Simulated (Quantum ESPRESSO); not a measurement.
## A series of single points on ZnS

System: ZnS (4 atoms in the cell).
Method: Kohn-Sham DFT of a periodic cell, LDA, GBRV 1.5 LDA, no spin polarisation (Quantum ESPRESSO 7.5).

The 7 runs differ only in the geometry, by an even scaling of the cell at fixed fractional positions. The structure derives from an entry of the Crystallography Open Database.

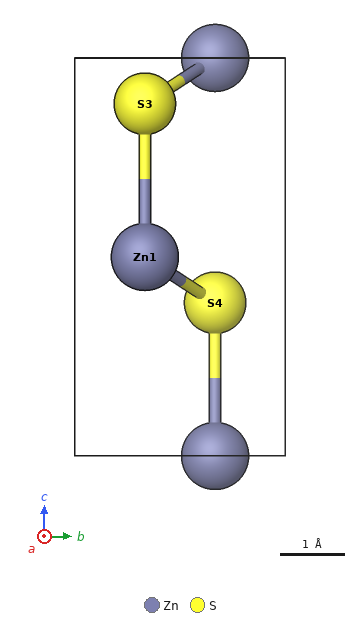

Figure 1. The structure of run 4 (ball-and-stick view of the cell of the calculation, along the a axis; atoms are numbered from 1 in the order of the input).

## Input of run 4
```
&CONTROL
  calculation = 'scf'
  prefix = 'pwscf'
  outdir = './tmp'
  pseudo_dir = './pseudo'
  tstress = .true.
  disk_io = 'nowf'
/
&SYSTEM
  ibrav = 0
  nat = 4
  ntyp = 2
  ecutwfc = 56
  ecutrho = 448
  nbnd = 36
  occupations = 'smearing'
  smearing = 'fd'
  degauss = 0.00367493
/
&ELECTRONS
  conv_thr = 8d-10
  electron_maxstep = 120
  mixing_beta = 0.5
/
ATOMIC_SPECIES
Zn    65.3800 zn_lda_v1.uspp.F.UPF
S     32.0600 s_lda_v1.4.uspp.F.UPF
CELL_PARAMETERS angstrom
   3.8110000000    0.0000000000    0.0000000000
  -1.9055000000    3.3004228138    0.0000000000
   0.0000000000    0.0000000000    6.2340000000
ATOMIC_POSITIONS crystal
Zn     0.6666666667    0.3333333333    0.5000000000
Zn     0.3333333333    0.6666666667    0.0000000000
S      0.6666666667    0.3333333333    0.8850000000
S      0.3333333333    0.6666666667    0.3850000000
K_POINTS automatic
8 8 5 0 0 0
```

Command:
```bash
OMP_NUM_THREADS=1 mpirun -n 2 pw.x -nk 2 -in pw.in > pw.out
```

Run 5 differs from it as follows:
```diff
-   3.8110000000    0.0000000000    0.0000000000
-  -1.9055000000    3.3004228138    0.0000000000
-   0.0000000000    0.0000000000    6.2340000000
+   3.8362391461    0.0000000000    0.0000000000
+  -1.9181195731    3.3222805555    0.0000000000
+   0.0000000000    0.0000000000    6.2752859714
```

## Results, with one run withheld

```csv
run,volume per atom (Å³),"free energy per atom, from the lowest run given (meV)",pressure (GPa),gap on the mesh (eV)
1,18.427,0.58,1.10,2.28
2,18.819,0.00,−0.75,2.18
3,19.211,3.64,−2.39,2.08
4,19.603,11.04,−3.81,1.98
5,19.995,?,?,?
6,20.387,35.56,−6.26,1.80
7,20.779,52.00,−7.29,1.71
```

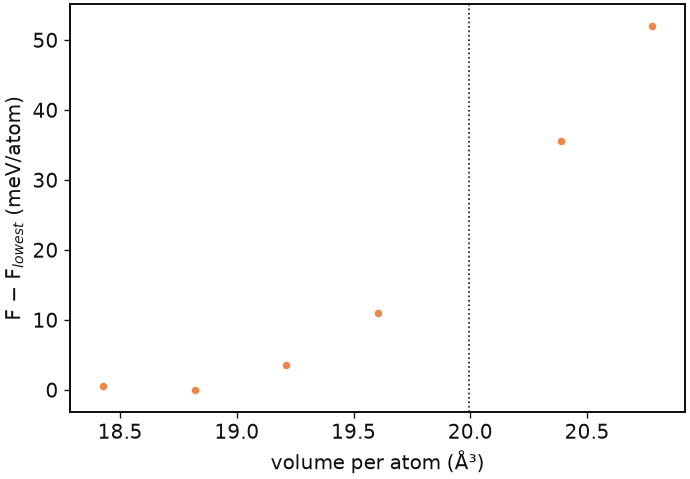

Figure 2. Free energy per atom of the runs given; the dotted line marks run 5.

Fit the runs given and predict run 5.

A cubic polynomial in V^(−2/3) (the Birch–Murnaghan form), fitted to the 6 runs given, misses them by under 0.01 meV per atom. With x = V^(−2/3) − 0.13799 Å⁻², it reads F = 8.9382 − 4504.1 x + 5.4551e+05 x² + 8.2188e+05 x³ (meV per atom). At run 5 it gives 21.80 meV per atom, and the run itself gives 21.80. The slope of the fit gives a pressure −dF/dV of −5.03 GPa there, and the run prints −5.10 GPa. The two needn't agree exactly: the fit is approximate, and the printed stress carries an error of its own. The fit has its minimum at 18.672 Å³ per atom, where V d²F/dV² gives 85.5 GPa. Cell shape and fractional positions are held, so this is the stiffness under even scaling; the relaxed bulk modulus wasn't computed. The gap on the mesh goes, without turning, from 2.28 eV in run 1 to 1.71 eV in run 7; run 5 has 1.89 eV. These are gaps of this functional on this mesh, which can miss the band edges; they aren't the measured gap.

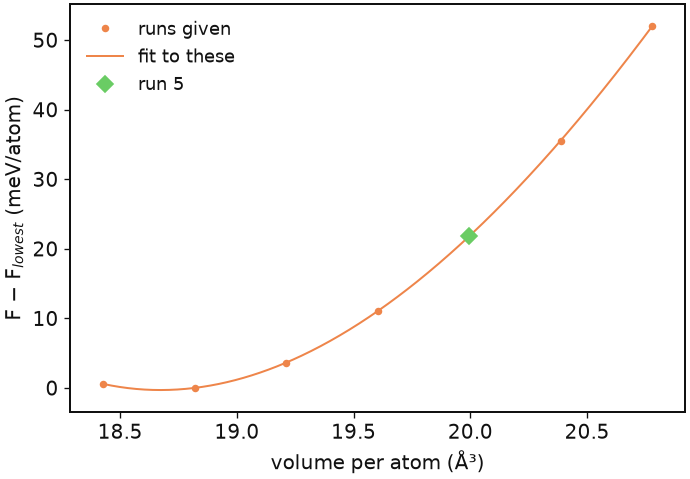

Figure 3. The fit and the withheld run.

## Some lines of the output (run 5)
```
[...]
     number of k points=    30  Fermi-Dirac smearing, width (Ry)=  0.0037
     total energy              =    -970.83991260 Ry
     total energy              =    -970.88624689 Ry
     total energy              =    -970.89622979 Ry
     total energy              =    -970.89642614 Ry
     total energy              =    -970.89646044 Ry
     total energy              =    -970.89646865 Ry
     total energy              =    -970.89646874 Ry
     total energy              =    -970.89646875 Ry
     the Fermi energy is     7.2389 ev
!    total energy              =    -970.89646875 Ry
     The total energy is F=E-TS. E is the sum of the following terms:
     Computing stress (Cartesian axis) and pressure
          total   stress  (Ry/bohr**3)                   (kbar)     P=      -51.02
```

Time and hardware: 7 timed runs behind this (LDA single point; inputs of 4 atoms) needed 45 to 53 s of wall time each (median 52 s), on 2 MPI ranks of Arm Neoverse V1. The hosts were shared, so the times are rough.
